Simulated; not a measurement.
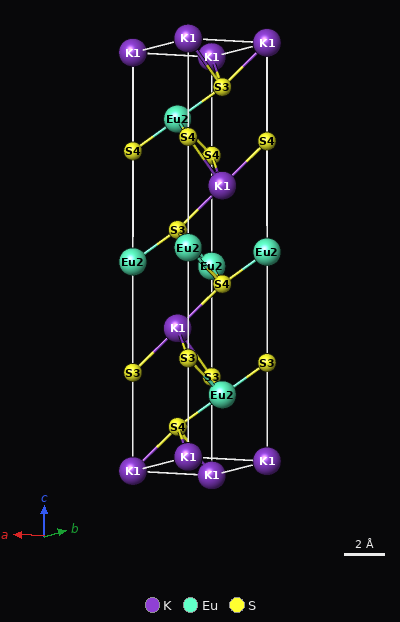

*The structure (ball-and-stick view of the cell 3 times as large as that of the calculation, set on its symmetry axes, seen at an oblique angle; atoms are numbered from 1 in the order of the input). An atom can appear more than once, as a periodic image.*

**Single-point calculation of KEuS2 (part 1 of 2)**

KEuS2 (4 atoms in the cell), computed with DFT, LDA, PAW with the program's default frozen-core files, scalar-relativistic, spin-polarised.

The structure derives from an entry of the Crystallography Open Database. It belongs to a series of runs on one base structure; here: collinear moments, PAW files. Figures and captions count atoms from 1; the log counts them from 0 in places.

**Log**
```
basis.fft_grid_basis auto: the FFT boxes are laid along the combinations [[1, -1, 0], [0, 1, 0], [0, -1, 1]] of the cell's own vectors, 4.098, 7.649 and 4.098 Å long. The dense box has 30×54×30 points. Along the cell's own vectors, as sized, it would have 54×54×54, 3.24 times as many. Of the 12 symmetry operations that the crystal satisfies within crystal.symmetry.tolerance (time reversal apart; of a slab, those that keep its plane) the dense box along the cell's own vectors carries 12, and the one as laid loses 8 of those. basis.fft_grid_basis: typed keeps the cell's own vectors: state it where this run's energies or levels are differenced outside the engine with another run's, or held beside a run that keeps those vectors. Those combinations have planes normal to reciprocal vector 3, as the cell's own vectors have. Each planar average written beside output.write_density, output.write_potential has a row for each plane of the box: 30. The volumetric files lie along those combinations, not along the cell's own vectors: a cube or XSF file states them, and fields.json those of NumPy files.
Engine: dft, aarch64-unknown-linux-gnu
Pseudopotentials: kind: paw
Pseudopotential: K, paw, valence charge 9, recommended cutoff 420 eV (normal), K.paw
Pseudopotential: Eu, paw, valence charge 17, recommended cutoff 420 eV (normal), Eu.paw
Pseudopotential: S, paw, valence charge 6, recommended cutoff 420 eV (normal), S.paw
Functional definition: SPW92
  exchange = slater_x
  correlation = pw_c
Crystal: 4 atoms, lattice volume = 105.792 Å³
Basis set: ecut = 420 eV, 2029 PW (Γ), FFT grids on a1−a2, a2, −a2+a3
Bands: 27, of which v1, the nominal top of the filled ones, is band 19 counted from 1 (18 counted from 0)
Symmetry: 12 space group operations
Space group: R-3m (ITA 166), of the structure as read, at distance tolerance 4.7e-5 Å
Magnetic group: BNS 166.97 (UNI 1327), of the structure as read, at distance tolerance 4.7e-5 Å
k-points: 65 of 512
Non-local potential: K, projectors of the file, l = 0: 3, l = 1: 2, l = 2: 2
Non-local potential: Eu, projectors of the file, l = 0: 3, l = 1: 2, l = 2: 2, l = 3: 3
Non-local potential: S, projectors of the file, l = 0: 2, l = 1: 2, l = 2: 2
PAW form: soft (Blöchl's): semilocal exchange-correlation on the pseudo side does not see the compensation charge
PAW frozen core: K, regenerated for the run's functional, and the local potential with it (the file was generated under x = pbe(κ = 0.804, μ = 0.2195149727645171), c = pbe(β = 0.06672455060314922))
PAW frozen core: Eu, regenerated for the run's functional, and the local potential with it (the file was generated under x = pbe(κ = 0.804, μ = 0.2195149727645171), c = pbe(β = 0.06672455060314922))
PAW frozen core: S, regenerated for the run's functional, and the local potential with it (the file was generated under x = pbe(κ = 0.804, μ = 0.2195149727645171), c = pbe(β = 0.06672455060314922))
PAW one-centre angular grid: K, 110 points (default); XC on 64 Gauss nodes
PAW one-centre angular grid: Eu, 590 points (default); XC on 64 Gauss nodes
PAW one-centre angular grid: S, 110 points (default); XC on 64 Gauss nodes
Initial density: superposition of atomic densities (chi_scale 0.1, normalization cell, long waves kept (reshape's long-wave potential 0.18 eV rms))
Starting moments: Σ|m| = 7 μB on 1 of 4 sites
Initial wavefunctions: pseudopotential atomic-orbital guess
Functional: x = slater, c = lda
SCF iter   1: F=—  HF=-11808.411318 eV  |F-HF|=—  |Δ(HF+E_count)|=         —  Δρ=1.95e-2 (↑1.95e-2 ↓1.84e-2)  dr2=2.50e0  dr2_m=1.49e-1  M=6.000 μB ∫|m|=6.655 μB  β_m=0.30  ethr=3.10e-3  ⟨swp⟩=7.9  Hψ=18108  notcnv=0
Mixer restart at iter 1: flushing history
preconditioner: auto → Kerker (q_TF=auto, 2.300 Å⁻¹)  [metal: Δε(μ)=0.009 eV  Ē_g=11.697 eV  σ=0.050 eV  W_gap=0.05  n_scr=28 (ndim 8)  ℏωp=21.1 eV  f_vac=0.000  D(μ)=5.69/eV (n_scr^D=48)]
spin=Collinear: Kerker preconditioning applied to the charge; magnetization (m = ρ↑ − ρ↓) channel mixes plain (no charge-response kernel on spin).
SCF iter   2: F=—  HF=-11808.183077 eV  |F-HF|=—  |Δ(HF+E_count)|=   2.28e-1  Δρ=1.42e-2 (↑1.42e-2 ↓1.33e-2)  dr2=1.67e0  dr2_m=7.33e-2  M=6.000 μB ∫|m|=6.665 μB  β_m=0.65  ethr=3.10e-3  ⟨swp⟩=1.9  Hψ=5196  notcnv=0  defer=141
SCF iter   3: F=—  HF=-11807.784361 eV  |F-HF|=—  |Δ(HF+E_count)|=   3.99e-1  Δρ=4.98e-3 (↑4.98e-3 ↓3.24e-3)  dr2=1.68e-1  dr2_m=4.31e-3  M=6.000 μB ∫|m|=6.757 μB  β_m=0.78  ethr=3.10e-3  ⟨swp⟩=3.2  Hψ=7523  notcnv=0  defer=157
SCF iter   4: F=—  HF=-11807.784439 eV  |F-HF|=—  |Δ(HF+E_count)|=         —  Δρ=2.72e-3 (↑2.72e-3 ↓1.57e-3)  dr2=3.59e-2  dr2_m=2.00e-3  M=6.000 μB ∫|m|=6.779 μB  β_m=0.78  ethr=4.42e-4  ⟨swp⟩=3.6  Hψ=7443  notcnv=0  defer=154
Mixer restart at iter 4: flushing history
SCF iter   5: F=—  HF=-11807.773792 eV  |F-HF|=—  |Δ(HF+E_count)|=   1.06e-2  Δρ=4.47e-3 (↑4.47e-3 ↓9.02e-4)  dr2=3.35e-2  dr2_m=4.20e-3  M=6.000 μB ∫|m|=6.840 μB  β_m=0.62  ethr=9.46e-5  ⟨swp⟩=3.2  Hψ=7678  notcnv=0  defer=159
SCF iter   6: F=—  HF=-11807.771473 eV  |F-HF|=—  |Δ(HF+E_count)|=   2.32e-3  Δρ=1.06e-3 (↑1.06e-3 ↓8.27e-4)  dr2=1.30e-2  dr2_m=9.07e-5  M=6.000 μB ∫|m|=6.824 μB  β_m=0.81  ethr=8.81e-5  ⟨swp⟩=2.7  Hψ=7083  notcnv=0  defer=158
SCF iter   7: F=—  HF=-11807.770290 eV  |F-HF|=—  |Δ(HF+E_count)|=   1.18e-3  Δρ=1.66e-4 (↑1.66e-4 ↓1.66e-4)  dr2=3.60e-4  dr2_m=2.52e-6  M=6.000 μB ∫|m|=6.856 μB  β_m=0.91  ethr=3.41e-5  ⟨swp⟩=2.3  Hψ=6848  notcnv=0  defer=160
SCF iter   8: F=—  HF=-11807.770409 eV  |F-HF|=—  |Δ(HF+E_count)|=   1.19e-4  Δρ=2.53e-4 (↑2.53e-4 ↓5.20e-5)  dr2=1.75e-4  dr2_m=1.25e-5  M=6.000 μB ∫|m|=6.853 μB  β_m=0.95  ethr=9.48e-7  ⟨swp⟩=2.9  Hψ=6006  notcnv=0  defer=156
SCF iter   9: F=—  HF=-11807.770449 eV  |F-HF|=—  |Δ(HF+E_count)|=   3.97e-5  Δρ=4.91e-5 (↑4.91e-5 ↓3.71e-5)  dr2=2.89e-5  dr2_m=3.23e-7  M=6.000 μB ∫|m|=6.851 μB  β_m=0.98  ethr=4.60e-7  ⟨swp⟩=2.0  Hψ=6216  notcnv=0  defer=156
SCF iter  10: F=—  HF=-11807.770446 eV  |F-HF|=—  |Δ(HF+E_count)|=   2.50e-6  Δρ=1.21e-5 (↑1.21e-5 ↓1.09e-5)  dr2=1.45e-6  dr2_m=5.13e-9  M=6.000 μB ∫|m|=6.852 μB  β_m=0.99  ethr=7.62e-8  ⟨swp⟩=2.0  Hψ=4320  notcnv=0  defer=156
SCF iter  11: F=—  HF=-11807.770446 eV  |F-HF|=—  |Δ(HF+E_count)|=   1.58e-7  Δρ=4.91e-6 (↑4.91e-6 ↓3.48e-6)  dr2=1.00e-7  dr2_m=2.88e-9  M=6.000 μB ∫|m|=6.852 μB  β_m=0.99  ethr=3.81e-9  ⟨swp⟩=2.3  Hψ=4928  notcnv=0  defer=156
SCF iter  12: F=—  HF=-11807.770446 eV  |F-HF|=—  |Δ(HF+E_count)|=   3.73e-8  Δρ=3.07e-6 (↑3.07e-6 ↓1.06e-6)  dr2=2.51e-8  dr2_m=1.68e-9  M=6.000 μB ∫|m|=6.852 μB  β_m=1.00  ethr=2.63e-10  ⟨swp⟩=2.1  Hψ=4879  notcnv=0  defer=156
SCF iter  13: F=-11807.770446 eV  HF=-11807.770446 eV  |F-HF|=2.01e-8  |Δ(HF+E_count)|=   2.15e-8  Δρ=3.66e-6 (↑3.66e-6 ↓4.21e-7)  dr2=2.15e-8  dr2_m=2.89e-9  M=6.000 μB ∫|m|=6.852 μB  ethr=6.59e-11  ⟨swp⟩=11.7  Hψ=25453  notcnv=0
SCF 1 converged in 13 iterations: F = -11807.770446 eV  dr2 = 2.15e-8
  greatest PAW one-centre occupation: 1.000 electrons in one spin orbital (limit 2), on the Eu atom at site 1 (counted from 0), in its partial waves of l = 0
```

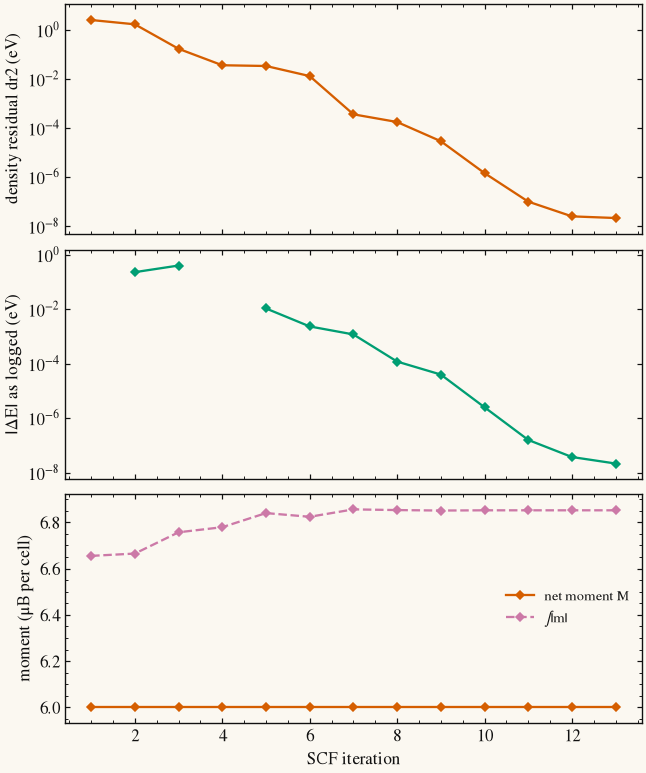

*Convergence of the self-consistent field: density residual dr2, size of the energy change and magnetic moment against the SCF iteration.*

The residual falls at every step. The net moment stays at 6.0 μB per cell.

```
the search or the solves at the SCF's close seem to have found levels that the self-consistency loop had missed (the run counts 2). By its estimate they hold under 1e-12 electrons; where the run keeps them, the occupations were computed again with them
SCF converged after 13 iterations
Magnetization: 6.0000 μB (22.0000 up, 16.0000 down)
Absolute magnetization: 6.8517 μB (∫|ρ↑−ρ↓|, with the PAW one-centre terms)
Spin contamination: 0.2852 ħ² per cell (⟨S²⟩ above its minimum at these occupations)
Per-site moments (μB) at R_I (Å): [(-0.006652302687293255, 1.31539900225784), (6.295214748555585, 1.1553723065663388), (-0.1742811137658982, 1.1553723065663397), (-0.174281113765898, 1.1553723065663388)]
Free energy (F): -11807.770446 eV
Harris-Foulkes:  -11807.770446 eV  (|F-HF|=2.01e-8)
Internal energy: -11807.735989 eV  (E = F + TS)
E sigma→0 (E₀):  -11807.753218 eV
Entropy (-TS):   -0.034457 eV (-8.614 meV/atom)
Fermi energy:    6.005117 eV
--- Per-component energies (eV) ---
  E_band       = -156.672956
  E_kinetic    = 831.633461
  E_local      = -3213.955678  (includes V_loc(G=0)·N_el)
  E_nonlocal   = 528.251212
  E_hartree    = 1248.817667
  E_xc         = -508.101942
  E_vxc        = -550.289827  (∫ρ·V_xc dr)
  E_paw        = -8055.640256  (= ΣΔE_a)
  E_vpaw       = -249.939872  (= ΣTr[D̂ρ^β])
  E_aug_tail   = 0.000000  (compensation charges beyond the density's cutoff)
  E_ewald      = -2640.439237
  E_core_change = 1.698783  (= ΣΔE_core)
  E_smearing   = -0.034457  (= −TS)
  E_closure    = -0.000000  (closes the sum)
  Σ components = -11807.770446   (vs F -11807.770446, Δ=0.00e0)
--- Forces (eV/Å), atoms counted from 1 ---
  atom   1  K     -0.00000000     0.00000000     0.00000000
  atom   2  Eu     0.00000000     0.00000000    -0.00000000
  atom   3  S      0.00000000    -0.00000000    -0.15088036
  atom   4  S     -0.00000000     0.00000000     0.15088036
  max |Σ_I F_I| component: 2.78e-17 eV/Å
--- Stress (GPa, compression-positive) ---
       -2.219894       0.000000      -0.000000
        0.000000      -2.219894       0.000000
       -0.000000       0.000000      -2.611279
  P = ⅓ Tr σ = -2.3504 GPa (-23.504 kbar)
--- Band table (eV; the first three rows and the last of 130) ---
  k-point 0 ↑: bands = ["-34.5880", "-22.7292", "-13.3099", "-13.1160", "-13.1160", "-6.6010", "-6.3744", "-6.3744", "-5.3167", "-4.2629", "3.0305", "4.2952", "4.2952", "4.8822", "5.0121", "5.0121", "5.6118", "5.6118", "5.6157", "5.6161", "6.4103", "6.5428", "6.5428", "9.4515", "9.5765", "9.5765", "9.7942"]
  k-point 1 ↑: bands = ["-34.5862", "-22.7264", "-13.2968", "-13.1653", "-13.1252", "-6.5814", "-6.4325", "-6.3825", "-5.1763", "-4.3310", "3.2027", "4.1658", "4.3408", "4.7909", "4.9639", "4.9947", "5.6062", "5.6145", "5.6224", "5.6267", "6.1320", "6.3623", "6.3799", "9.4266", "9.7899", "9.9177", "10.2556"]
  k-point 2 ↑: bands = ["-34.5817", "-22.7195", "-13.2868", "-13.2588", "-13.1473", "-6.5625", "-6.5173", "-6.4021", "-4.8823", "-4.4655", "3.5233", "4.0042", "4.2557", "4.4363", "4.9428", "5.0155", "5.5858", "5.6194", "5.6341", "5.6439", "5.7650", "6.1301", "6.1735", "9.0923", "10.3771", "10.6196", "10.8764"]
  k-point 64 ↓: bands = ["-31.8962", "-22.7337", "-11.3869", "-11.1004", "-11.1004", "-6.7114", "-6.3799", "-6.3799", "-5.0724", "-4.5940", "3.5432", "4.3668", "4.3668", "4.4801", "5.5035", "5.5035", "9.5762", "9.9435", "9.9435", "9.9964", "10.0456", "10.0946", "10.0946", "10.1522", "10.2638", "10.2638", "11.0028"]
```

**File rho_z.tsv**
```
# z_ang	rho[e/angstrom^3]	rho_spin[e/angstrom^3]
# format = dft-planar-average/11
# lattice	2.049050000	1.183019569	7.273733333
# lattice	-2.049050000	1.183019569	7.273733333
# lattice	0.000000000	-2.366039138	7.273733333
# sites	4
# site	19	0.000000000	0.000000000	0.000000000
# site	63	0.000000000	0.000000000	10.910600000
# site	16	0.000000000	0.000000000	5.135837632
# site	16	0.000000000	0.000000000	16.685362368
0.000000	3.731656e-1	-3.481692e-3
0.254963	3.694239e-1	-3.524259e-3
0.509925	3.570080e-1	-3.602663e-3
0.764888	3.344361e-1	-3.582527e-3
1.019850	3.037415e-1	-3.273488e-3
1.274813	2.717126e-1	-2.462997e-3
1.529776	2.474680e-1	-9.217370e-4
1.784738	2.388058e-1	1.744432e-3
2.039701	2.498544e-1	6.625070e-3
2.294663	2.807325e-1	1.656398e-2
2.549626	3.286608e-1	3.706141e-2
2.804589	3.891560e-1	7.487871e-2
3.059551	4.557873e-1	1.325070e-1
3.314514	5.187249e-1	2.009940e-1
3.569476	5.648610e-1	2.587093e-1
3.824439	5.819438e-1	2.815054e-1
4.079402	5.648610e-1	2.587093e-1
4.334364	5.187249e-1	2.009940e-1
```

The run behind this (4 atoms in its input) took 20 s of wall time on 2 threads of Arm Neoverse V2, with a peak memory of 0.58 GiB. Command: `dft run input.yaml --threads 2 --pin off --max-ram 4096MiB --backend cpu --events-out ev --progress --plain --runs-dir out`. The host was shared with other jobs. The program was a development build.
